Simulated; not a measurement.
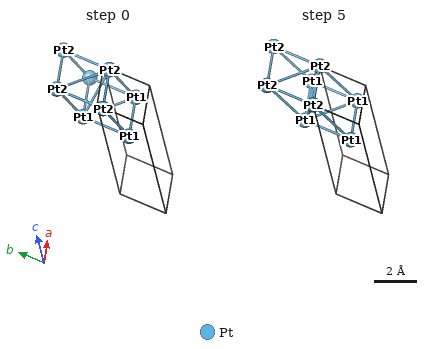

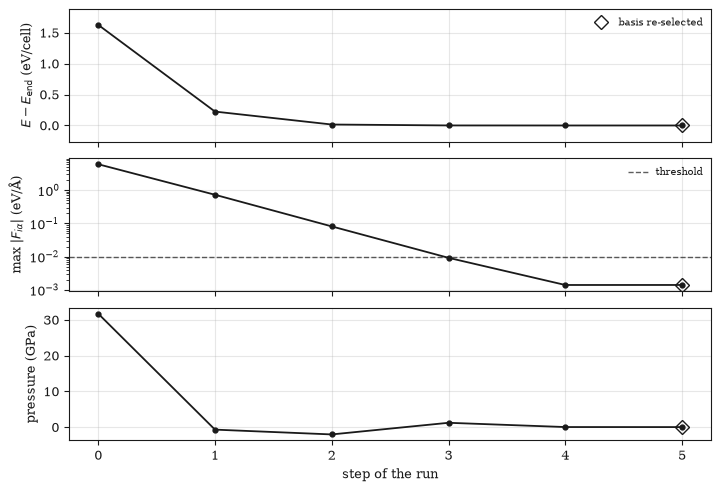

First and last geometry of a relaxation of solid Pt (set up in P-1), with the history of the run. The picture is a ball-and-stick view of the cell of the calculation, reduced to other axes, repeated 2 × 2 × 1 with one cell outlined, seen from a free direction. Lengths and directions refer to the drawn axes.

Case: a zone-boundary wave of random shape, sigma 0.4 Å; relaxed back.

Method: DFT PBE, scalar-relativistic, plane waves, PAW. (plane-wave cutoff 420 eV; k-point mesh 12 × 12 × 14; occupations gaussian; smearing width 0.15 eV; no spin polarisation; cell and atoms relaxed; force threshold 0.01 eV/Å; at most 80 steps)

> Did the run converge, and what did it change?

It converged. Over 4 accepted moves (5 points after the start) the energy falls by 1.628 eV per cell of the calculation. Largest force component: 6.1 eV/Å at the start, 0.0014 eV/Å at the end. The pressure goes from 31.74 to 0.03 GPa. At 1 point the geometry stayed and the basis and grid were re-selected for the new cell (energy shift of less than 0.05 meV per cell of the calculation at most each time). The largest moves relative to the cell, 0.33 Å, are those of Pt1 and Pt2. Pt1 goes roughly along [1 −3 −1]. The drawn cell changes at constant volume: a 2.807 → 2.804 Å (−0.1 %), b 2.807 → 2.805 Å (−0.1 %), c 4.862 → 4.873 Å (+0.2 %). Among the contacts that change: Pt1–Pt2 3.416 → 2.811 Å, Pt1–Pt2 (another image) 2.228 → 2.810 Å, Pt1–Pt2 (another image) 3.061 → 2.811 Å, Pt1–Pt2 (another image) 2.939 → 2.811 Å. Within 0.06 Å the space group is P-1 at the start and Fm-3m at the end; at a tighter tolerance it can be lower.

Time and hardware: the PBE cell relaxation behind this (2 atoms in its input) needed 70 s of wall time on 2 threads of virtual AMD Turin (Zen 5), with a peak memory of 0.85 GiB. The command was `dft run input.yaml --threads 2 --pin off --max-ram 5120MiB --backend cpu --events-out ev --progress --plain --runs-dir out`. The host was shared, and the program was a development build.
